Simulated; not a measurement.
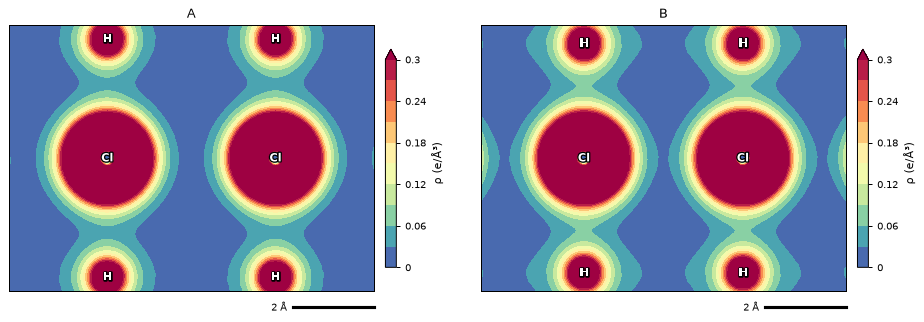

HCl. The valence pseudo-density of two cells that differ in size and shape, on the (011̄) plane of each (indices in the axes of the calculation cell), at one length scale and on one colour scale; one has 22.2 and the other 25.8 Å³ an atom.

The calculation used an electronic-structure code, DFT PBEsol, scalar-relativistic, plane waves, PAW.

Core electrons are frozen (PAW), and the valence fields are smoothed inside the atomic spheres.

The larger cell:

```yaml
crystal:
  lattice:
    - [0.00000, 2.95650, 2.95650]
    - [2.95650, 0.00000, 2.95650]
    - [2.95650, 2.95650, 0.00000]
  atoms:
    - { symbol: H, position: [0.00000, 0.00000, 0.00000] }
    - { symbol: Cl, position: [0.50000, 0.50000, 0.50000] }
```

The smaller cell: a = 3.950 Å, b = 3.950 Å, c = 4.026 Å, α = 59.36°, β = 59.36°, γ = 61.29°.

Q: Which is the denser cell? Describe the effect of the change.

A: Panel B is the smaller cell, by 14 % in volume. From the larger cell to the smaller, one Cl–H contact goes from 2.96 to 2.85 Å, and the density at its midpoint from 0.09 to 0.12 e/Å³; the pressure goes from −8 to −10 GPa.

Of two timed runs behind this (PBEsol single point; inputs of 2 atoms), the shorter needed 4 s of wall time and the longer 8.5 s, on one thread of Arm Neoverse V1. Launch command: `dft run input.yaml --threads 1 --pin off --max-ram 2560MiB --backend cpu --events-out ev --progress --plain --runs-dir out`. The hosts were shared, and the program was a development build.
